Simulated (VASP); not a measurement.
## Run report: CdTe, optical-spectrum calculation (part 3 of 3)

Continued. System: CdTe (F-43m, 2 atoms in the cell). Method: Kohn-Sham DFT of a periodic cell, PBE, VASP PAW PBE potentials, recommended, no spin polarisation (VASP 6.6.1); cutoff 520 eV, 8×8×8 k-mesh, Gaussian smearing of 0.03 eV. The structure derives from an entry of the Crystallography Open Database.

## Parts of OUTCAR, continued
```
  frequency dependent IMAGINARY DIELECTRIC FUNCTION (independent particle, no local field effects) current-current
     E(ev)      X         Y         Z        XY        YZ        ZX
  --------------------------------------------------------------------------------------------------------------
     0.00000    38.36876    38.36876    38.36876    -0.00000    -0.00000    -0.00000
     0.51213     5.68814     5.68814     5.68814    -0.00000    -0.00000    -0.00000
     1.02426     2.44487     2.44487     2.44487    -0.00000    -0.00000    -0.00000
     1.53640     2.86141     2.86141     2.86141    -0.00000    -0.00000    -0.00000
     2.04853     2.82716     2.82716     2.82716    -0.00000    -0.00000    -0.00000
     2.56066    10.74901    10.74901    10.74901     0.00000     0.00000    -0.00000
     3.07279     8.37671     8.37671     8.37671     0.00000     0.00000    -0.00000
     3.58492     6.53811     6.53811     6.53811    -0.00000     0.00000    -0.00000
     4.09705     7.78670     7.78670     7.78670     0.00000     0.00000    -0.00000
     4.60919     9.54292     9.54292     9.54292     0.00000     0.00000     0.00000
     5.12132    10.47282    10.47282    10.47282     0.00000     0.00000    -0.00000
     5.63345     9.19105     9.19105     9.19105    -0.00000    -0.00000     0.00000
     6.14558     5.15767     5.15767     5.15767     0.00000    -0.00000     0.00000
     6.65771     4.77230     4.77230     4.77230     0.00000     0.00000    -0.00000
     7.16984     2.29705     2.29705     2.29705     0.00000     0.00000    -0.00000
     7.68198     2.49902     2.49902     2.49902    -0.00000     0.00000    -0.00000
     8.19411     1.98875     1.98875     1.98875     0.00000     0.00000    -0.00000
     8.70624     1.65382     1.65382     1.65382     0.00000     0.00000     0.00000
     9.21837     0.98361     0.98361     0.98361     0.00000    -0.00000     0.00000
     9.73050     1.21824     1.21824     1.21824    -0.00000    -0.00000     0.00000
    10.24264     0.85138     0.85138     0.85138     0.00000    -0.00000     0.00000
    10.75477     0.87653     0.87653     0.87653     0.00000     0.00000     0.00000
    11.26690     0.89970     0.89970     0.89970     0.00000    -0.00000    -0.00000
    11.77903     0.68846     0.68846     0.68846     0.00000     0.00000     0.00000
    12.29116     0.57126     0.57126     0.57126     0.00000     0.00000     0.00000
    12.80329     0.62681     0.62681     0.62681     0.00000     0.00000     0.00000
    13.31543     0.71886     0.71886     0.71886    -0.00000     0.00000    -0.00000
    13.82756     0.61248     0.61248     0.61248    -0.00000    -0.00000    -0.00000
    14.33969     0.36255     0.36255     0.36255    -0.00000    -0.00000    -0.00000
    14.85182     0.47585     0.47585     0.47585    -0.00000     0.00000    -0.00000
    15.36395     0.47271     0.47271     0.47271    -0.00000     0.00000    -0.00000
    15.87609     0.34120     0.34120     0.34120    -0.00000    -0.00000    -0.00000
    16.38822     0.34017     0.34017     0.34017    -0.00000    -0.00000     0.00000
    16.90035     0.29359     0.29359     0.29359    -0.00000     0.00000     0.00000
    17.41248     0.30525     0.30525     0.30525     0.00000    -0.00000    -0.00000
    17.92461     0.33652     0.33652     0.33652    -0.00000     0.00000     0.00000
    18.43674     0.32707     0.32707     0.32707    -0.00000     0.00000     0.00000
    18.94888     0.39282     0.39282     0.39282    -0.00000     0.00000    -0.00000
    19.46101     0.35181     0.35181     0.35181    -0.00000    -0.00000     0.00000
    19.97314     0.24924     0.24924     0.24924    -0.00000    -0.00000     0.00000
    20.48527     0.23442     0.23442     0.23442    -0.00000     0.00000     0.00000
    20.99740     0.31605     0.31605     0.31605    -0.00000    -0.00000    -0.00000
    21.50953     0.24873     0.24873     0.24873     0.00000     0.00000    -0.00000
    22.02167     0.19625     0.19625     0.19625     0.00000    -0.00000     0.00000
    22.53380     0.20320     0.20320     0.20320    -0.00000     0.00000     0.00000
    23.04593     0.19531     0.19531     0.19531    -0.00000     0.00000     0.00000
    23.55806     0.27427     0.27427     0.27427    -0.00000    -0.00000     0.00000
    24.07019     0.19898     0.19898     0.19898     0.00000    -0.00000    -0.00000
    24.58233     0.19362     0.19362     0.19362     0.00000     0.00000    -0.00000
    25.09446     0.17649     0.17649     0.17649     0.00000     0.00000     0.00000
    25.60659     0.14108     0.14108     0.14108     0.00000     0.00000    -0.00000
    26.11872     0.16364     0.16364     0.16364     0.00000     0.00000    -0.00000
    26.63085     0.23183     0.23183     0.23183     0.00000    -0.00000    -0.00000
    27.14298     0.16044     0.16044     0.16044     0.00000     0.00000    -0.00000
    27.65512     0.16934     0.16934     0.16934    -0.00000    -0.00000     0.00000
    28.16725     0.18602     0.18602     0.18602     0.00000    -0.00000     0.00000
    28.67938     0.13795     0.13795     0.13795    -0.00000    -0.00000     0.00000
    29.19151     0.14863     0.14863     0.14863    -0.00000    -0.00000    -0.00000
    29.70364     0.17737     0.17737     0.17737     0.00000    -0.00000     0.00000
    30.21578     0.14733     0.14733     0.14733     0.00000    -0.00000     0.00000
    30.72791     0.10532     0.10532     0.10532     0.00000    -0.00000     0.00000
    31.24004     0.14447     0.14447     0.14447     0.00000     0.00000     0.00000
    31.75217     0.13210     0.13210     0.13210    -0.00000    -0.00000     0.00000
    32.26430     0.16627     0.16627     0.16627    -0.00000     0.00000    -0.00000
    32.77643     0.16083     0.16083     0.16083    -0.00000    -0.00000    -0.00000
    33.28857     0.09775     0.09775     0.09775    -0.00000     0.00000     0.00000
    33.80070     0.10665     0.10665     0.10665    -0.00000     0.00000    -0.00000
    34.31283     0.13453     0.13453     0.13453    -0.00000    -0.00000     0.00000
    34.82496     0.22123     0.22123     0.22123    -0.00000    -0.00000     0.00000
    35.33709     0.11724     0.11724     0.11724     0.00000    -0.00000     0.00000
    35.84922     0.11577     0.11577     0.11577    -0.00000     0.00000    -0.00000
    36.36136     0.09432     0.09432     0.09432    -0.00000    -0.00000     0.00000
    36.87349     0.10541     0.10541     0.10541    -0.00000    -0.00000    -0.00000
    37.38562     0.12291     0.12291     0.12291     0.00000     0.00000    -0.00000
    37.89775     0.12323     0.12323     0.12323    -0.00000    -0.00000    -0.00000
    38.40988     0.08142     0.08142     0.08142    -0.00000     0.00000     0.00000
    38.92202     0.05206     0.05206     0.05206    -0.00000    -0.00000    -0.00000
    39.43415     0.01111     0.01111     0.01111    -0.00000    -0.00000    -0.00000
    39.94628     0.00538     0.00538     0.00538    -0.00000    -0.00000    -0.00000
    40.45841     0.00340     0.00340     0.00340    -0.00000    -0.00000    -0.00000
    40.97054     0.00239     0.00239     0.00239    -0.00000    -0.00000    -0.00000
    41.48267     0.00154     0.00154     0.00154    -0.00000    -0.00000    -0.00000
    41.99481     0.00092     0.00092     0.00092    -0.00000    -0.00000    -0.00000
    42.50694     0.00070     0.00070     0.00070    -0.00000    -0.00000    -0.00000
    43.01907     0.00057     0.00057     0.00057    -0.00000    -0.00000    -0.00000
    43.53120     0.00048     0.00048     0.00048    -0.00000    -0.00000    -0.00000
    44.04333     0.00041     0.00041     0.00041    -0.00000    -0.00000    -0.00000
    44.55547     0.00036     0.00036     0.00036    -0.00000    -0.00000    -0.00000
    45.06760     0.00031     0.00031     0.00031    -0.00000    -0.00000    -0.00000
    45.57973     0.00027     0.00027     0.00027    -0.00000    -0.00000    -0.00000
    46.09186     0.00024     0.00024     0.00024    -0.00000    -0.00000    -0.00000
    46.60399     0.00022     0.00022     0.00022    -0.00000     0.00000    -0.00000
    47.11612     0.00020     0.00020     0.00020    -0.00000     0.00000    -0.00000
    47.62826     0.00018     0.00018     0.00018    -0.00000     0.00000    -0.00000
    48.14039     0.00016     0.00016     0.00016    -0.00000     0.00000    -0.00000
    48.65252     0.00015     0.00015     0.00015    -0.00000     0.00000    -0.00000
    49.16465     0.00013     0.00013     0.00013    -0.00000     0.00000    -0.00000
    49.67678     0.00012     0.00012     0.00012    -0.00000     0.00000    -0.00000
    50.18891     0.00011     0.00011     0.00011    -0.00000     0.00000    -0.00000
    50.70105     0.00010     0.00010     0.00010    -0.00000     0.00000    -0.00000

  frequency dependent      REAL DIELECTRIC FUNCTION (independent particle, no local field effects) current-current
     E(ev)        X           Y           Z          XY          YZ          ZX
  --------------------------------------------------------------------------------------------------------------
     0.00000    10.63801    10.63801    10.63801     0.00000     0.00000    -0.00000
     0.51213    11.89133    11.89133    11.89133     0.00000    -0.00000    -0.00000
     1.02426     7.40072     7.40072     7.40072     0.00000    -0.00000    -0.00000
     1.53640    11.41541    11.41541    11.41541     0.00000    -0.00000    -0.00000
     2.04853    10.03022    10.03022    10.03022     0.00000     0.00000    -0.00000
     2.56066     4.64626     4.64626     4.64626     0.00000     0.00000    -0.00000
     3.07279     8.91512     8.91512     8.91512    -0.00000    -0.00000    -0.00000
     3.58492     3.14735     3.14735     3.14735     0.00000     0.00000     0.00000
     4.09705     9.78762     9.78762     9.78762     0.00000     0.00000    -0.00000
     4.60919    -2.65428    -2.65428    -2.65428     0.00000    -0.00000     0.00000
     5.12132     2.05935     2.05935     2.05935    -0.00000    -0.00000    -0.00000
     5.63345    -1.95805    -1.95805    -1.95805     0.00000    -0.00000     0.00000
     6.14558    -1.49394    -1.49394    -1.49394    -0.00000     0.00000    -0.00000
     6.65771    -3.81689    -3.81689    -3.81689     0.00000    -0.00000    -0.00000
     7.16984    -3.33275    -3.33275    -3.33275    -0.00000    -0.00000     0.00000
     7.68198    -2.43203    -2.43203    -2.43203    -0.00000    -0.00000     0.00000
     8.19411    -1.78520    -1.78520    -1.78520     0.00000     0.00000     0.00000
     8.70624    -1.45912    -1.45912    -1.45912    -0.00000    -0.00000    -0.00000
     9.21837    -1.01327    -1.01327    -1.01327    -0.00000    -0.00000     0.00000
     9.73050    -0.66596    -0.66596    -0.66596    -0.00000    -0.00000     0.00000
    10.24264    -0.95290    -0.95290    -0.95290     0.00000     0.00000     0.00000
    10.75477    -0.39209    -0.39209    -0.39209     0.00000     0.00000     0.00000
    11.26690    -0.37027    -0.37027    -0.37027    -0.00000    -0.00000     0.00000
    11.77903    -0.33220    -0.33220    -0.33220    -0.00000     0.00000     0.00000
    12.29116     0.02507     0.02507     0.02507    -0.00000    -0.00000    -0.00000
    12.80329    -0.04685    -0.04685    -0.04685    -0.00000    -0.00000    -0.00000
    13.31543     0.07694     0.07694     0.07694    -0.00000    -0.00000    -0.00000
    13.82756    -0.10774    -0.10774    -0.10774    -0.00000    -0.00000     0.00000
    14.33969     0.03399     0.03399     0.03399    -0.00000    -0.00000     0.00000
    14.85182     0.17723     0.17723     0.17723    -0.00000     0.00000     0.00000
    15.36395     0.26314     0.26314     0.26314     0.00000    -0.00000     0.00000
    15.87609     0.32844     0.32844     0.32844    -0.00000    -0.00000     0.00000
    16.38822     0.31778     0.31778     0.31778    -0.00000    -0.00000     0.00000
    16.90035     0.38859     0.38859     0.38859    -0.00000    -0.00000     0.00000
    17.41248     0.43296     0.43296     0.43296     0.00000     0.00000     0.00000
    17.92461     0.48035     0.48035     0.48035    -0.00000    -0.00000     0.00000
    18.43674     0.55551     0.55551     0.55551    -0.00000    -0.00000     0.00000
    18.94888     0.44004     0.44004     0.44004    -0.00000    -0.00000     0.00000
    19.46101     0.40523     0.40523     0.40523     0.00000    -0.00000     0.00000
    19.97314     0.55653     0.55653     0.55653     0.00000     0.00000     0.00000
    20.48527     0.55030     0.55030     0.55030     0.00000    -0.00000     0.00000
    20.99740     0.55550     0.55550     0.55550     0.00000     0.00000     0.00000
    21.50953     0.52139     0.52139     0.52139    -0.00000     0.00000     0.00000
    22.02167     0.54077     0.54077     0.54077     0.00000    -0.00000     0.00000
    22.53380     0.58339     0.58339     0.58339    -0.00000    -0.00000    -0.00000
    23.04593     0.64434     0.64434     0.64434     0.00000    -0.00000     0.00000
    23.55806     0.62784     0.62784     0.62784     0.00000    -0.00000     0.00000
    24.07019     0.61854     0.61854     0.61854     0.00000     0.00000     0.00000
    24.58233     0.61033     0.61033     0.61033    -0.00000    -0.00000     0.00000
    25.09446     0.64563     0.64563     0.64563    -0.00000    -0.00000     0.00000
    25.60659     0.69113     0.69113     0.69113    -0.00000    -0.00000     0.00000
    26.11872     0.71886     0.71886     0.71886    -0.00000    -0.00000     0.00000
    26.63085     0.68819     0.68819     0.68819    -0.00000    -0.00000     0.00000
    27.14298     0.69626     0.69626     0.69626    -0.00000    -0.00000     0.00000
    27.65512     0.71423     0.71423     0.71423    -0.00000    -0.00000     0.00000
    28.16725     0.69330     0.69330     0.69330    -0.00000    -0.00000     0.00000
    28.67938     0.69950     0.69950     0.69950    -0.00000    -0.00000    -0.00000
    29.19151     0.74879     0.74879     0.74879    -0.00000    -0.00000     0.00000
    29.70364     0.73807     0.73807     0.73807     0.00000    -0.00000     0.00000
    30.21578     0.70195     0.70195     0.70195     0.00000     0.00000    -0.00000
    30.72791     0.72011     0.72011     0.72011    -0.00000     0.00000     0.00000
    31.24004     0.77353     0.77353     0.77353    -0.00000    -0.00000    -0.00000
    31.75217     0.77848     0.77848     0.77848    -0.00000    -0.00000    -0.00000
    32.26430     0.75242     0.75242     0.75242    -0.00000    -0.00000    -0.00000
    32.77643     0.75470     0.75470     0.75470    -0.00000     0.00000     0.00000
    33.28857     0.70390     0.70390     0.70390    -0.00000    -0.00000     0.00000
    33.80070     0.80385     0.80385     0.80385    -0.00000    -0.00000     0.00000
    34.31283     0.80870     0.80870     0.80870     0.00000    -0.00000     0.00000
    34.82496     0.78138     0.78138     0.78138     0.00000    -0.00000     0.00000
    35.33709     0.69706     0.69706     0.69706     0.00000     0.00000     0.00000
    35.84922     0.72552     0.72552     0.72552    -0.00000    -0.00000    -0.00000
    36.36136     0.75259     0.75259     0.75259    -0.00000    -0.00000    -0.00000
    36.87349     0.76854     0.76854     0.76854    -0.00000     0.00000    -0.00000
    37.38562     0.74954     0.74954     0.74954    -0.00000     0.00000     0.00000
    37.89775     0.73411     0.73411     0.73411    -0.00000     0.00000     0.00000
    38.40988     0.70327     0.70327     0.70327    -0.00000     0.00000     0.00000
    38.92202     0.69873     0.69873     0.69873    -0.00000    -0.00000     0.00000
    39.43415     0.72603     0.72603     0.72603    -0.00000    -0.00000     0.00000
    39.94628     0.75401     0.75401     0.75401    -0.00000    -0.00000     0.00000
    40.45841     0.77169     0.77169     0.77169    -0.00000    -0.00000     0.00000
    40.97054     0.78507     0.78507     0.78507    -0.00000    -0.00000     0.00000
    41.48267     0.79624     0.79624     0.79624    -0.00000    -0.00000     0.00000
    41.99481     0.80571     0.80571     0.80571    -0.00000    -0.00000     0.00000
    42.50694     0.81432     0.81432     0.81432    -0.00000    -0.00000     0.00000
    43.01907     0.82190     0.82190     0.82190    -0.00000    -0.00000     0.00000
    43.53120     0.82871     0.82871     0.82871    -0.00000    -0.00000     0.00000
    44.04333     0.83492     0.83492     0.83492    -0.00000    -0.00000     0.00000
    44.55547     0.84063     0.84063     0.84063    -0.00000    -0.00000     0.00000
    45.06760     0.84591     0.84591     0.84591    -0.00000    -0.00000     0.00000
    45.57973     0.85084     0.85084     0.85084    -0.00000    -0.00000     0.00000
    46.09186     0.85545     0.85545     0.85545    -0.00000    -0.00000     0.00000
    46.60399     0.85977     0.85977     0.85977    -0.00000    -0.00000     0.00000
    47.11612     0.86385     0.86385     0.86385    -0.00000    -0.00000     0.00000
    47.62826     0.86771     0.86771     0.86771    -0.00000    -0.00000     0.00000
    48.14039     0.87136     0.87136     0.87136    -0.00000    -0.00000     0.00000
    48.65252     0.87483     0.87483     0.87483    -0.00000    -0.00000     0.00000
    49.16465     0.87812     0.87812     0.87812    -0.00000    -0.00000     0.00000
    49.67678     0.88127     0.88127     0.88127    -0.00000    -0.00000     0.00000
    50.18891     0.88427     0.88427     0.88427    -0.00000    -0.00000     0.00000
    50.70105     0.88714     0.88714     0.88714    -0.00000    -0.00000     0.00000
```

## CONTCAR
```
CdTe
   1.00000000000000
     0.0000000000000000    3.2477981882000000    3.2477981882000000
     3.2477981882000000    0.0000000000000000    3.2477981882000000
     3.2477981882000000    3.2477981882000000    0.0000000000000000
  Cd              Te
     1     1
Direct
     0.0000000000000000    0.0000000000000000    0.0000000000000000
     0.2500000000000000    0.2500000000000000    0.2500000000000000

  0.00000000E+00  0.00000000E+00  0.00000000E+00
  0.00000000E+00  0.00000000E+00  0.00000000E+00
```

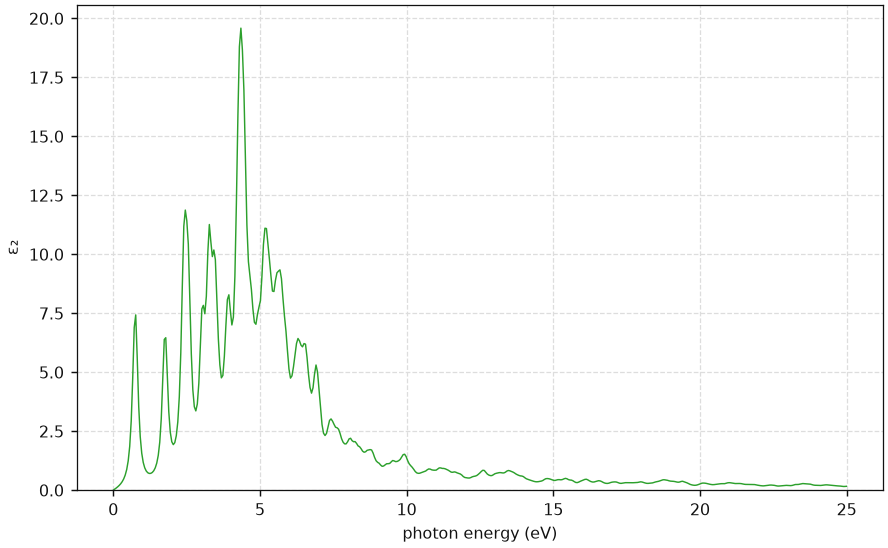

**Figure 1.** Imaginary part of the dielectric function (first component that the program prints). The highest peak, 19.6, lies at 4.35 eV.

This output came from the following input.

## INCAR
```
SYSTEM = CdTe
  ALGO = Normal
  CSHIFT = 0.1
  EDIFF = 1E-7
  ENCUT = 520
  GGA = PE
  ISIF = 2
  ISMEAR = 0
  LASPH = .TRUE.
  LCHARG = .FALSE.
  LOPTICS = .TRUE.
  LREAL = .FALSE.
  LWAVE = .FALSE.
  NBANDS = 41
  NEDOS = 1000
  NELM = 80
  PREC = Accurate
  SIGMA = 0.03
```

## KPOINTS
```
k-points
0
G
  8 8 8
  0 0 0
```

## POSCAR
```
CdTe                                    
1.0
    0.0000000000      3.2477981882      3.2477981882
    3.2477981882      0.0000000000      3.2477981882
    3.2477981882      3.2477981882      0.0000000000
  Cd              Te            
     1     1
Direct
     0.0000000000000000    0.0000000000000000    0.0000000000000000
     0.2500000000000000    0.2500000000000000    0.2500000000000000
```

Run as:
```bash
cat potpaw_PBE.64/Cd/POTCAR potpaw_PBE.64/Te/POTCAR > POTCAR
mpirun -np 1 vasp_std > vasp.out
```

## Results in brief

```csv
quantity,value
outcome,converged
space group (tolerance 0.01 Å),F-43m (216)
electrons treated,18
free energy,−4.7827 eV
Fermi energy of the self-consistent step,2.447 eV
gap on the k-point mesh,0.75 eV
pressure,2.39 GPa
largest force (length of the vector),under 0.001 eV/Å
hardware,"1 thread of Intel Xeon (Sapphire Rapids), 360 GiB of memory available, shared host"
wall time,83 s
peak memory,0.28 GiB
```
